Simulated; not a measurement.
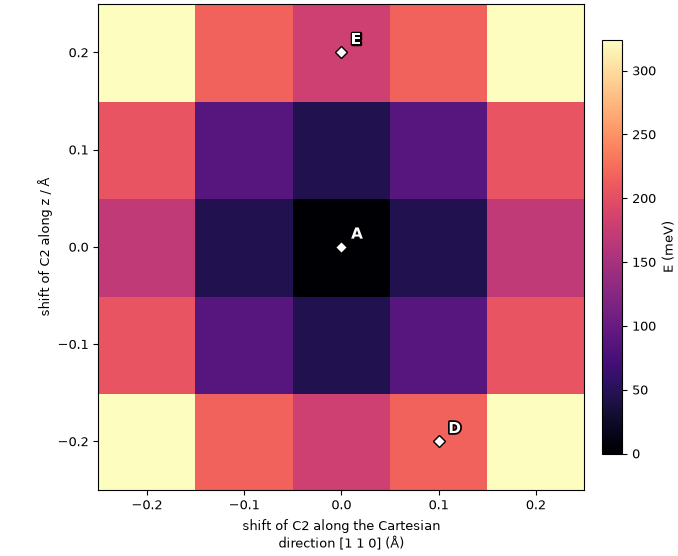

TiC (Fm-3m, No. 225; 2 atoms in the cell). Atom C2 is moved over a plane while all other atoms and the cell stay fixed (its periodic images move with it) (x, y and z along the cube axes). Coordinates scanned: (1) shift of C2 along the Cartesian direction [1 1 0]; (2) shift of C2 along z. The scan uses a 5 × 5 grid; 9 points were computed and 16 follow by symmetry. Points are written as (first, second). Energies are in meV per cell, from the lowest grid point. The reference cell is the one listed in the database, not relaxed at this level. The cutoff is low, so the map carries basis-set noise. The k-mesh is coarse, so small energy differences aren't converged. The calculation used DFT r2SCAN, scalar-relativistic, plane waves, PAW. Settings: cutoff 350 eV, k-mesh 10×10×10 (coarse), gaussian smearing 0.15 eV, no spin polarisation.

Drawn: one coloured cell a grid point, lettered points.

> Is E the lowest point of the computed grid?

No. E lies 180 meV above the lowest grid point, which is at (0.0 Å, 0.0 Å).

> Rank the lettered points by energy, lowest first.

A (0 meV), E (180 meV), D (217 meV).
